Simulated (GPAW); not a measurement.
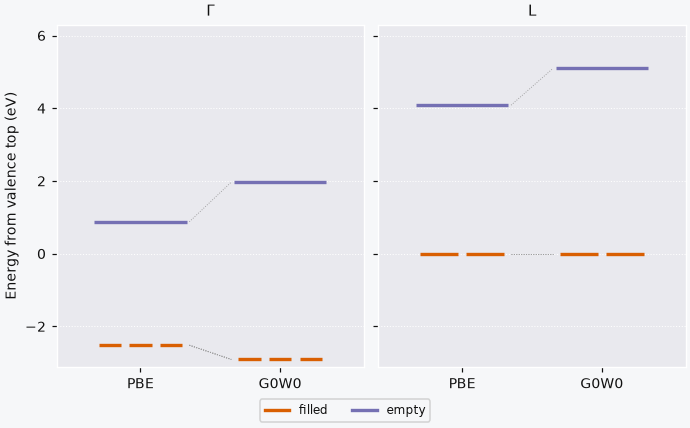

Levels at Γ and L in PBE and in G0W0, each set counted from its own valence top. Degenerate partners of corrected states are drawn at the same energy.

System: rocksalt AgCl, space group Fm-3m (No. 225), 2 atoms in the primitive cell; cubic a = 5.470 Å. Starting point: PBE, GPAW PAW data sets (gpaw-data 1.2.1), no spin polarisation, no spin-orbit coupling, 4×4×4 k mesh, 450 eV cutoff, Fermi-Dirac smearing of 0.001 eV (GPAW 26.7.0). Many-body step: G0W0 with response cutoff 200 eV, frequency model plasmon pole and response bands 262, extrapolated in the response cutoff.

Question: What does G0W0 do to the gap?

Answer: Over the k points that were corrected, the smallest gap goes from 0.88 eV in PBE (L to Γ) to 1.97 eV in G0W0 (L to Γ), a change of +1.09 eV (+124 %).

Question: What are the quasiparticle weights at the band edges?

Answer: The quasiparticle weight (renormalisation factor) lies between 0.77 and 0.83 for the top filled and first empty levels.

Question: Is the correction a rigid shift of the empty levels?

Answer: Counted from the valence top, the lowest empty level moves by +1.09 eV at Γ and +1.01 eV at L: a spread of 0.08 eV on a mean of 1.05 eV, so one scissor shift describes this level well. Only two empty levels a point were corrected, so a higher one could drop under them. The top filled level also moves against the valence top, by −0.39 eV at Γ.

| k point | PBE direct gap (eV) | G0W0 direct gap (eV) |
| --- | --- | --- |
| Γ | 3.40 | 4.88 |
| L | 4.09 | 5.10 |

The k mesh is coarse (spacing up to 0.50 Å⁻¹), so the values aren't converged. The quasiparticle gap is taken among the few k points that were corrected. The long-wavelength limit can be off by several per cent where d states take part. The mesh is finite, so these values aren't fully converged.

The GPAW run behind this (2 atoms in its input) needed 7.9 min of wall time on one thread of Intel Xeon 6975P-C (Granite Rapids). The host was shared, so the time is rough.
